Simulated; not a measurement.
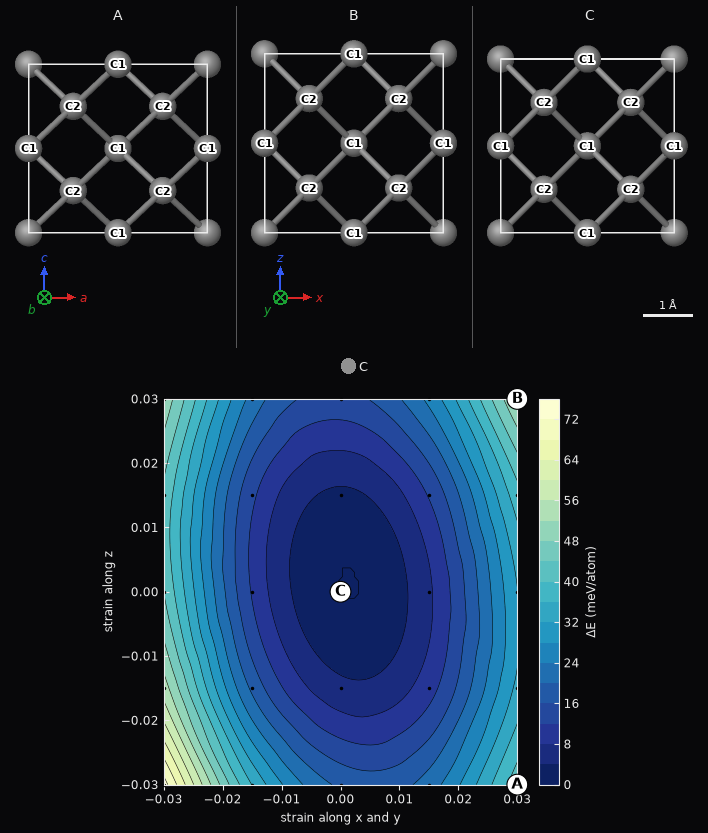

Crystalline C (Fd-3m): the cell is strained equally along x and y and separately along z, with the atoms kept at their fractional coordinates. x, y and z are the Cartesian axes of the input. The map is interpolated between the computed points (dots). The lettered frames are marked on it. Style: ball-and-stick. Shown: the conventional cell (4 times the calculation's cell), along the b axis. Lengths and directions refer to the drawn axes.

Theory: DFT PBE, scalar-relativistic, plane waves, PAW. Settings: plane-wave cutoff 420 eV; k-point mesh 12 × 12 × 12; occupations gaussian; smearing width 0.05 eV; no spin polarisation. Energies (free energies at the smearing named) are counted from the cell as listed in its source, which wasn't relaxed.

Describe the energy landscape.

Answer. In pairs of (strain along x and y; strain along z): the lowest computed point lies at (0.000, 0.000) (0.0 meV/atom), the highest at (−0.030, −0.030) (73.8 meV/atom). The valley is tilted: raising the in-plane strain is made harder by raising the strain along z. Over the ranges scanned the energy rises more along the first axis, the in-plane strain. The pressure runs from −31.3 GPa at (0.030, 0.030) to 49.2 GPa at (−0.030, −0.030). The frames lie at A (0.030, −0.030): 42.3 meV/atom, B (0.030, 0.030): 52.4 meV/atom, C (0.000, 0.000): 0.0 meV/atom.

Time and hardware: 25 of the runs behind this (PBE single point; inputs of 2 atoms) took 0.6 to 1.4 s of wall time each (median 1 s), on one thread of Intel Xeon Platinum 8488C (Sapphire Rapids). Launch command: `dft run input.yaml --threads 1 --pin off --max-ram 2560MiB --backend cpu --events-out ev --progress --plain --runs-dir out`. The hosts were shared, and the program was a development build.
